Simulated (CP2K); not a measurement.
System: BaO, space group Fm-3m (No. 225).

Structure:
```xyz
2
Lattice="3.8891 0.0000 0.0000 1.9445 3.3680 0.0000 1.9445 1.1227 3.1754" Properties=species:S:1:pos:R:3 pbc="T T T"
Ba    0.0000    0.0000    0.0000
O     3.8891    2.2454    1.5877
```

Calculation (CP2K 2026.2): DFT in Gaussian orbitals with a plane-wave density, no spin polarisation; energies at scaled volumes of the given cell, shape and fractions fixed, counted from the fit's minimum, third-order Birch-Murnaghan fit. Level: LDA.

- k mesh: 8×8×8
- occupations: Fermi–Dirac
- smearing width: 0.1 eV
- potentials: GTH PADE with UZH TZVP basis
- density cutoff: 8163 eV
- program settings: ngrids 4, basis sets Ba TZVP-MOLOPT-PBE-GTH-q10, basis sets O TZVP-MOLOPT-PBE-GTH-q6, cutoff ry 600 Ry, rel cutoff ry 60 Ry

Describe the result: the energy and pressure against volume. The volume takes the values 19.55, 19.96, 20.38, 20.80, 21.21, 21.63, 22.04 Å³/atom.

A third-order Birch–Murnaghan fit gives V0 = 20.36 Å³/atom, B0 = 84.7 GPa and B′ = 4.7. The energy is 9.21 meV/atom at volume 19.55 Å³/atom and 31.74 meV/atom at 22.04 Å³/atom; the lowest computed point is at volume 20.38 Å³/atom (0.01 meV/atom). The pressure falls from 3.78 GPa at volume 19.55 Å³/atom to −5.60 GPa at 22.04 Å³/atom, and changes sign near 20.36 Å³/atom.

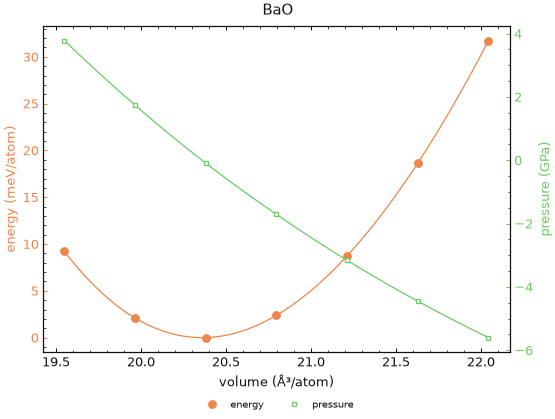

Cost: the LDA equation of state behind this (2 atoms in its input) took 8.9 min of wall time on 2 threads of Arm Neoverse V2. The host was shared with other jobs, which can slow a run.
